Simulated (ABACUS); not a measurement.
# Re (Rhenium) (P6_3/mmc) in ABACUS: relaxation of cell and atoms with PBE

Aim: the relaxation of cell and atoms of Re (Rhenium) with PBE.

All numbers are computed with ABACUS 3.10.1; they aren't measurements. Logs are shortened: lines on timing, memory, paths and dates and some standing lists are left out, and cuts for length are marked.

## (1) Starting point

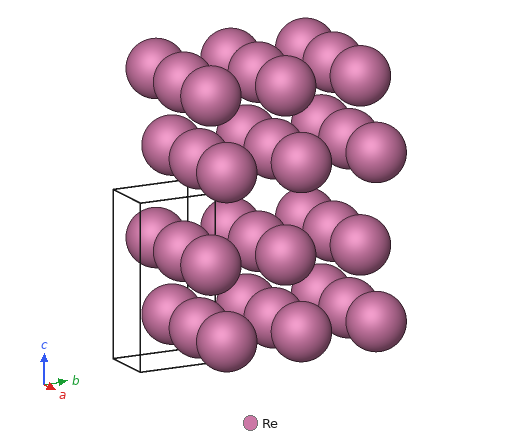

The structure, seen slightly off an axis (rhenium pink).

## (2) Relaxation of cell and atoms, PBE

run_abacus.py

```python
"""ABACUS run from a structure file: ASE reads it, the script writes STRU, KPT and INPUT."""
import re
import subprocess
from ase.io import read
from ase.units import Bohr

atoms = read("Re.cif")
atoms = atoms[(-atoms.numbers).argsort(kind="stable")]  # ABACUS lists atoms element by element
pseudo = {'Re': 'Re_ONCV_PBE-1.2.upf'}
orbital = {'Re': 'Re_confined-atom_7au_3s2p2d1f.orb'}
magmoms = None
kmesh = [10, 10, 6]
params = {
    'suffix': 'Re',
    'calculation': 'cell-relax',
    'basis_type': 'lcao',
    'pseudo_dir': './',
    'orbital_dir': './',
    'symmetry': 1,
    'dft_functional': 'pbe',
    'ecutwfc': 100,
    'pseudo_rcut': 10,
    'nspin': 1,
    'nbands': 19,
    'ks_solver': 'genelpa',
    'smearing_method': 'fd',
    'smearing_sigma': 0.00367493,
    'scf_thr': 1e-07,
    'scf_nmax': 100,
    'mixing_type': 'broyden',
    'mixing_beta': 0.7,
    'cal_force': 1,
    'cal_stress': 1,
    'out_mul': 1,
    'relax_nmax': 60,
    'force_thr_ev': 0.02,
    'relax_method': 'cg',
    'out_stru': 1,
    'stress_thr': 0.2,
}

symbols = atoms.get_chemical_symbols()
elements = list(dict.fromkeys(symbols))
lines = ["ATOMIC_SPECIES"] + [f"{e} {atoms.get_masses()[symbols.index(e)]:.4f} {pseudo[e]}" for e in elements]
if orbital:
    lines += ["", "NUMERICAL_ORBITAL"] + [orbital[e] for e in elements]
lines += ["", "LATTICE_CONSTANT", f"{1 / Bohr:.10f}", "", "LATTICE_VECTORS"]
lines += [" ".join(f"{x:.10f}" for x in v) for v in atoms.cell]
lines += ["", "ATOMIC_POSITIONS", "Direct"]
for e in elements:
    lines += ["", e, "0.0", str(symbols.count(e))]
    for i, p in enumerate(atoms.get_scaled_positions(wrap=False)):
        if symbols[i] == e:
            mag = "" if magmoms is None else " mag " + " ".join(str(x) for x in (magmoms[i] if isinstance(magmoms[i], list) else [magmoms[i]]))
            lines.append(" ".join(f"{x:.10f}" for x in p) + " 1 1 1" + mag)
open("STRU", "w").write("\n".join(lines) + "\n")
open("KPT", "w").write("K_POINTS\n0\nGamma\n%d %d %d 0 0 0\n" % tuple(kmesh))
open("INPUT", "w").write("INPUT_PARAMETERS\n" + "".join(f"{k:<20s}{v}\n" for k, v in params.items()))

done = subprocess.run(['mpirun', '-np', '4', 'abacus'])
if done.returncode:
    raise SystemExit(done.returncode)
log = open("OUT.Re/running_cell-relax.log").read()
print("final energy (eV):", re.findall(r"FINAL_ETOT_IS (\S+)", log))
```

Re.cif

```cif
data_Re
_cell_length_a 2.76080000
_cell_length_b 2.76080000
_cell_length_c 4.45820000
_cell_angle_alpha 90.00000000
_cell_angle_beta 90.00000000
_cell_angle_gamma 120.00000000
_space_group_name_H-M_alt 'P1'
_space_group_name_Hall 'P 1'
_space_group_IT_number 1
loop_
_space_group_symop_operation_xyz
'x,y,z'
loop_
_atom_site_label
_atom_site_type_symbol
_atom_site_symmetry_multiplicity
_atom_site_Wyckoff_symbol
_atom_site_fract_x
_atom_site_fract_y
_atom_site_fract_z
_atom_site_occupancy
Re1 Re 1 a 0.6666666667 0.3333333333 0.7500000000 1
Re2 Re 1 a 0.3333333333 0.6666666667 0.2500000000 1
```

Potentials or basis: SG15 ONCV 1.2 PBE, DZP LCAO (the cutoffs set its grid).

The run is started by

```
OMP_NUM_THREADS=1 python run_abacus.py > log
```

running log:

```text
ABACUS v3.10.1

               Atomic-orbital Based Ab-initio Computation at UStc

 ------------------------------------------------------------------------------------

 READING GENERAL INFORMATION
                           global_out_dir = OUT.Re/
                           global_in_card = INPUT
                               pseudo_dir = ./
                              orbital_dir = ./
                                    DSIZE = 4
                                    GSIZE = 1

 READING UNITCELL INFORMATION
                                    ntype = 1
                  lattice constant (Bohr) = 1.88973
              lattice constant (Angstrom) = 1

 READING ATOM TYPE 1
                               atom label = Re
                      L=0, number of zeta = 3
                      L=1, number of zeta = 2
                      L=2, number of zeta = 2
                      L=3, number of zeta = 1
             number of atom for this type = 2

                        TOTAL ATOM NUMBER = 2
DIRECT COORDINATES
    atom                   x                   y                   z     mag                  vx                  vy                  vz
taud_Re1            0.6666666667        0.3333333333        0.7500000000  0.0000        0.0000000000        0.0000000000        0.0000000000
taud_Re2            0.3333333333        0.6666666667        0.2500000000  0.0000        0.0000000000        0.0000000000        0.0000000000

                          Volume (Bohr^3) = 198.59
                             Volume (A^3) = 29.4279

 Lattice vectors: (Cartesian coordinate: in unit of a_0)
              +2.7608                  +0                  +0
              -1.3804            +2.39092                  +0
                   +0                  +0             +4.4582
 Reciprocal vectors: (Cartesian coordinate: in unit of 2 pi/a_0)
            +0.362214           +0.209124                  -0
                   -0           +0.418249                  -0
                   +0                  -0           +0.224306
 The esolver type has been set to : ksdft_lcao

                PAO radial cut off (Bohr) = 10

 Read in pseudopotential file is Re_ONCV_PBE-1.2.upf
                     pseudopotential type = NC
          exchange-correlation functional = PBE
                 nonlocal core correction = 0
                        valence electrons = 15
                                     lmax = 3
                           number of zeta = 0
                     number of projectors = 8
                           L of projector = 0
                           L of projector = 0
                           L of projector = 1
                           L of projector = 1
                           L of projector = 2
                           L of projector = 2
                           L of projector = 3
                           L of projector = 3
     initial pseudo atomic orbital number = 0

 SETUP THE ELECTRONS NUMBER
            electron number of element Re = 15
      total electron number of element Re = 30
            AUTOSET number of electrons:  = 30
                           occupied bands = 15
                                   NLOCAL = 52
                                   NBANDS = 19
                                   NBANDS = 19
                                   NLOCAL = 52

%%%%%%%%%%%%%%%%%%%%%%%%%%%%%%%%%%%%%%%%%%%%%%%%%%%%%%%%%%%%%%%%%%%%%%%%%%%%%%%%%%%%%%%%%%%%%%%%%%%%%%%%%%
 Warning: the number of valence electrons in pseudopotential > 7 for Re: [Xe] 4f14 5d5 6s2
 Pseudopotentials with additional electrons can yield (more) accurate outcomes, but may be less efficient.
 If you're confident that your chosen pseudopotential is appropriate, you can safely ignore this warning.
%%%%%%%%%%%%%%%%%%%%%%%%%%%%%%%%%%%%%%%%%%%%%%%%%%%%%%%%%%%%%%%%%%%%%%%%%%%%%%%%%%%%%%%%%%%%%%%%%%%%%%%%%%

 SETUP THE PLANE WAVE BASIS
 energy cutoff for charge/potential (unit:Ry) = 400
            fft grid for charge/potential = [ 36, 36, 54 ]
                        fft grid division = [ 4, 4, 2 ]
        big fft grid for charge/potential = [ 9, 9, 27 ]
                                     nbxx = 567
                                     nrxx = 18144

 SETUP PLANE WAVES FOR CHARGE/POTENTIAL
                    number of plane waves = 26957
                         number of sticks = 745

 PARALLEL PW FOR CHARGE/POTENTIAL
     PROC   COLUMNS(POT)             PW
        1            186           6738
        2            187           6745
        3            186           6738
        4            186           6736
 --------------- sum -------------------
        4            745          26957
                            number of |g| = 1270
                                  max |g| = 36.181
                                  min |g| = 0

----------- Double Check Mixing Parameters Begin ------------
mixing_type: broyden
mixing_beta: 0.7
mixing_gg0: 1
mixing_gg0_min: 0.1
mixing_ndim: 8
----------- Double Check Mixing Parameters End ------------

 LATTICE VECTORS: (CARTESIAN COORDINATE: IN UNIT OF A0)
              +2.7608                  +0                  +0
              -1.3804            +2.39092                  +0
                   +0                  +0             +4.4582
                       right hand lattice = 1
                                   NORM_A = 2.7608
                                   NORM_B = 2.7608
                                   NORM_C = 4.4582
                           ALPHA (DEGREE) = 90
                           BETA  (DEGREE) = 90
                           GAMMA (DEGREE) = 120

 The lattice vectors have been changed (STRU_SIMPLE.cif)

(for optimal symmetric configuration:)
                             BRAVAIS TYPE = 4
                     BRAVAIS LATTICE NAME = 04. Hexagonal cell
                                    ibrav = 4
                                    IBRAV = 4
                                  BRAVAIS = HEXAGONAL CELL
                       LATTICE CONSTANT A = 2.7608
                                C/A RATIO = 1.61482
Original cell was already a primitive cell.
                        ROTATION MATRICES = 24
              PURE POINT GROUP OPERATIONS = 12
                   SPACE GROUP OPERATIONS = 24
                                       C2 = 3
                                       C3 = 2
                                       C4 = 0
                                       C6 = 0
                                       S1 = 3
                                       S3 = 0
                                       S4 = 0
                                       S6 = 2
                              POINT GROUP = D_3d
                                       C2 = 7
                                       C3 = 2
                                       C4 = 0
                                       C6 = 2
                                       S1 = 7
                                       S3 = 2
                                       S4 = 0
                                       S6 = 2
               POINT GROUP IN SPACE GROUP = D_6h

 SETUP K-POINTS
                                    nspin = 1
                   Input type of k points = Monkhorst-Pack(Gamma)
                                   nkstot = 600
                       right hand lattice = 1
(for reciprocal lattice: )
                             BRAVAIS TYPE = 4
                     BRAVAIS LATTICE NAME = 04. Hexagonal cell
                                    ibrav = 4
                       right hand lattice = 1
(for k-lattice: )
                             BRAVAIS TYPE = 4
                     BRAVAIS LATTICE NAME = 04. Hexagonal cell
                                    ibrav = 4
                       right hand lattice = 1
                        ROTATION MATRICES = 24
                               nkstot_ibz = 56
K-POINTS REDUCTION ACCORDING TO SYMMETRY
     IBZ    DIRECT_X    DIRECT_Y    DIRECT_Z  WEIGHT  ibz2bz
       1  0.00000000  0.00000000  0.00000000  0.0017       0
       2 -0.10000000  0.10000000  0.00000000  0.0100       1
       3 -0.20000000  0.20000000  0.00000000  0.0100       2
       4 -0.30000000  0.30000000  0.00000000  0.0100       3
       5 -0.40000000  0.40000000  0.00000000  0.0100       4
       6  0.50000000  0.50000000  0.00000000  0.0050       5
[... 22 lines left out ...]
      29  0.00000000  0.00000000  0.33333333  0.0033     200
      30 -0.10000000  0.10000000  0.33333333  0.0200     201
[... 26 further k points ...]

                               nkstot now = 56
[... K-POINTS DIRECT COORDINATES: 56 rows ...]

           k-point number in this process = 56
       minimum distributed K point number = 56
[... stars of the k points ...]

[... K-POINTS CARTESIAN COORDINATES: 56 rows ...]

[... K-POINTS DIRECT COORDINATES: 56 rows ...]

 SETUP PLANE WAVES FOR WAVE FUNCTIONS
     energy cutoff for wavefunc (unit:Ry) = 100
              fft grid for wave functions = [ 36, 36, 54 ]
                    number of plane waves = 4735
                         number of sticks = 241

 PARALLEL PW FOR WAVE FUNCTIONS
     PROC   COLUMNS(POT)             PW
        1             60           1184
        2             60           1184
        3             60           1182
        4             61           1185
 --------------- sum -------------------
        4            241           4735

 SET NONLOCAL PSEUDOPOTENTIAL PROJECTORS
 max number of nonlocal projetors among all species is 8

 -------------------------------------------
 STEP OF RELAXATION : 1
 -------------------------------------------

 SETUP SEARCHING RADIUS FOR PROGRAM TO SEARCH ADJACENT ATOMS
                  longest orb rcut (Bohr) = 7
   longest nonlocal projector rcut (Bohr) = 2.68
                     search radius (Bohr) = 19.4
              searching radius is (Bohr)) = 19.4
         searching radius unit is (Bohr)) = 1.89
                         PeriodicBoundary = 1
                        Radius(unit:lat0) = 10.2
                                   glayer = [ 6, 6, 4 ]
                             glayer_minus = [ 5, 5, 3 ]

Find the coordinate range of the input atom(unit:lat0).
                                  min_tau = [ -20.7, -11.2, -12.3 ]
                                  max_tau = [ 22.1, 13.5, 16.7 ]
                                BoxNumber = [ 11, 11, 7 ]

 SETUP EXTENDED REAL SPACE GRID FOR GRID INTEGRATION
                          real space grid = [ 36, 36, 54 ]
                 big cell numbers in grid = [ 9, 9, 27 ]
             meshcell numbers in big cell = [ 4, 4, 2 ]
                        extended fft grid = [ 14, 14, 23 ]
                dimension of extened grid = [ 38, 38, 74 ]
                            UnitCellTotal = 75
              Atom number in sub-FFT-grid = 2
    Local orbitals number in sub-FFT-grid = 52
                                ParaV.nnr = 76726
                                 init_chg = atomic

 LCAO ALGORITHM --------------- ION=   1  ELEC=   1--------------------------------

 Density error is 0.0515466867841
----------------------------------------------------------
     Energy           Rydberg                 eV
----------------------------------------------------------
 E_KohnSham     -319.6712882033      -4349.3510065644
 E_Harris       -322.4559546080      -4387.2383366976
 E_Fermi        1.8054950351         24.5650201875
----------------------------------------------------------

 LCAO ALGORITHM --------------- ION=   1  ELEC=   2--------------------------------

 Density error is 0.00677328924812
----------------------------------------------------------
     Energy           Rydberg                 eV
----------------------------------------------------------
 E_KohnSham     -319.6859579970      -4349.5505993473
 E_Harris       -319.5574704544      -4347.8024366471
 E_Fermi        1.7680423284         24.0554499716
----------------------------------------------------------
[... 648 lines left out ...]
----------------------------------------------------------------
 TOTAL-STRESS (KBAR)
----------------------------------------------------------------
        -0.1541848732         0.0000000000         0.0000000000
         0.0000000000        -0.1541848732         0.0000000000
         0.0000000000        -0.0000000000        -0.1230120153
----------------------------------------------------------------
 TOTAL-PRESSURE: -0.143794 KBAR

 Largest gradient in force is 0.000000 eV/A.
 Threshold is 0.020000 eV/A.

 Largest gradient in stress is 0.154185 kbar.
 Threshold is 0.200000 kbar.

 Relaxation is converged!

 --------------------------------------------
 !FINAL_ETOT_IS -4349.5617811079855528 eV
 --------------------------------------------
```

Wall time 20 s (4 MPI ranks of Intel Xeon 6975P-C (Granite Rapids), shared host); peak memory 0.4 GiB.

Results:

| Item | Value |
| --- | --- |
| Free energy | -4349.5618 eV |
| Relaxed volume | 14.97 Å³/atom |
| Relaxed cell | a = 2.776 Å, b = 2.776 Å, c = 4.485 Å, α = 90.00°, β = 90.00°, γ = 120.00° |
| Space group after relaxing | P6_3/mmc (No. 194) |
| Energy gained by relaxing | 5.2 meV/atom |
| Ionic steps | 6 |
| Pressure after relaxing | 0.0 GPa |

Step by step:
| step | energy change (eV) | largest force (eV/Å) | pressure (GPa) | volume (Å³) |
| --- | --- | --- | --- | --- |
| 1 | 0.0000 | 0.0000 | 6.54 | 29.43 |
| 2 | 0.1534 | 0.0000 | -22.10 | 32.16 |
| 3 | -0.0103 | 0.0000 | -0.21 | 29.96 |
| 4 | -0.0103 | 0.0000 | -0.21 | 29.96 |
| 5 | -0.0102 | 0.0000 | 0.70 | 29.88 |
| 6 | -0.0103 | 0.0000 | -0.01 | 29.94 |

Final structure:
```xyz
2
Lattice="2.7765 0.0000 0.0000 -1.3882 2.4045 0.0000 0.0000 0.0000 4.4850" Properties=species:S:1:pos:R:3 pbc="T T T"
Re    1.3882    0.8015    3.3637
Re    0.0000    1.6030    1.1212
```

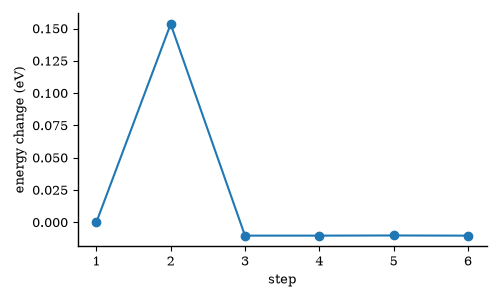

Energy along the run.

Caveat: the atomic orbitals were generated for these runs and aren't a published set; the basis of atomic orbitals isn't converged, which shifts pressures, moduli and gaps. Zero-point motion and thermal expansion aren't in these numbers.
